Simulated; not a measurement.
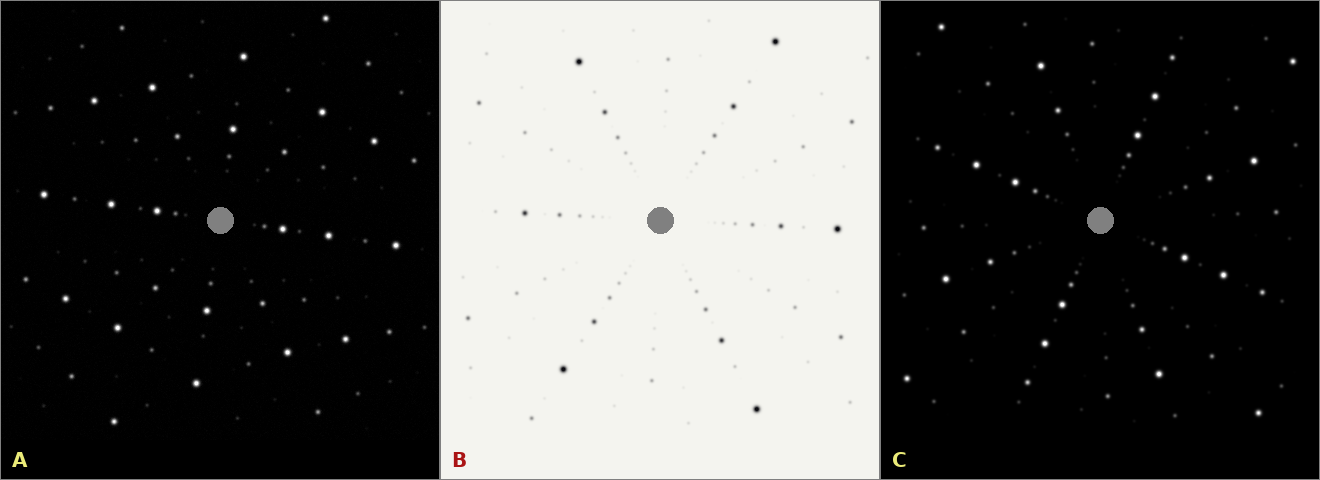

Simulated back-reflection Laue patterns (white X-rays, 0.45 to 2.2 Å, flat plate covering ±45° about the beam, kinematic intensities, seen from the source). Crystal: Fe, space group Fm-3m (No. 225), a = 3.514 Å. Structure: the input geometry of an electronic-structure calculation (not necessarily at equilibrium).

| atom | site | symmetry | x | y | z |
| --- | --- | --- | --- | --- | --- |
| Fe | 4a | m-3m | 0.0000 | 0.0000 | 0.0000 |

The directions [001], [110], [111] point towards the source, in some order. Which is which?

A: [110], symmetry 2mm (a twofold axis with two mirror lines). B: [111], symmetry 3m (a threefold axis with three mirror lines). C: [001], symmetry 4mm (a fourfold axis with mirror lines). The Laue class is m-3m.

Timing: the calculation behind this (2 atoms in its input) took 24 s (wall time) on 2 threads (processor not recorded). The program was a development build.
